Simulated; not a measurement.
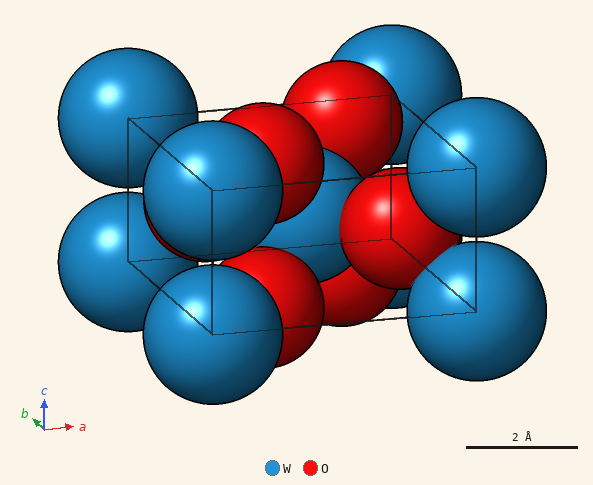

A space-filling rendering, viewed slightly off an axis. One conventional unit cell is framed, with atoms on its boundary repeated.

WO$_{2}$, space group P4_2/mnm (No. 136), a = 4.997 Å, b = 4.997 Å, c = 2.700 Å, α = 90.00°, β = 90.00°, γ = 90.00°. Its origin is a structure as deposited in the Crystallography Open Database. Earlier steps of the study may have refined or changed the cell and positions. An electronic-structure calculation with the program was run on it.

This one geometry was computed with an electronic-structure code (DFT, plane waves, PAW) at five levels of theory: r2SCAN, PBE with spin-orbit coupling, PBEsol, PBE and PBE+U (U_eff = 6.20 eV on W d).

Question: Which level gives the highest pressure at this volume, and what does that say about its equilibrium volume?

Answer: Highest: PBE+U (U_eff = 6.20 eV on W d) (4.8 GPa), which points to the largest equilibrium volume. Lowest, with the smallest volume: PBEsol (-8.3 GPa). Levels within 0.5 GPa of each other can't be told apart.

Question: How does the band gap change with the level of theory?

Answer: All levels give a metal.

Question: Collect the results in a table.

Answer:
| level | cutoff (eV) | k-mesh of the run's cell | gap (eV) | pressure (GPa) |
| --- | --- | --- | --- | --- |
| r2SCAN | 500 | 8×8×14 | metal | -6.6 |
| PBE with spin-orbit coupling | 420 | 8×8×14 | metal | 0.2 |
| PBEsol | 420 | 8×8×14 | metal | -8.3 |
| PBE | 420 | 8×8×14 | metal | 0.0 |
| PBE+U (U_eff = 6.20 eV on W d) | 420 | 8×8×14 | metal | 4.8 |

Gaps are taken on the k-mesh or band path of each run.

Wall-clock times with 6 atoms in the input: PBE single point, 2.1 min; PBEsol single point, 2.2 min; PBE+U single point, 2.3 min; r2SCAN single point, 3.1 min; PBE single point with spin-orbit coupling, 4.4 min. They ran on one thread of Arm Neoverse V1. Launch command: `dft run input.yaml --threads 1 --pin off --max-ram 2560MiB --backend cpu --events-out ev --progress --plain --runs-dir out`. Each time covers all that its run computed. The hosts were shared, and the program was a development build.
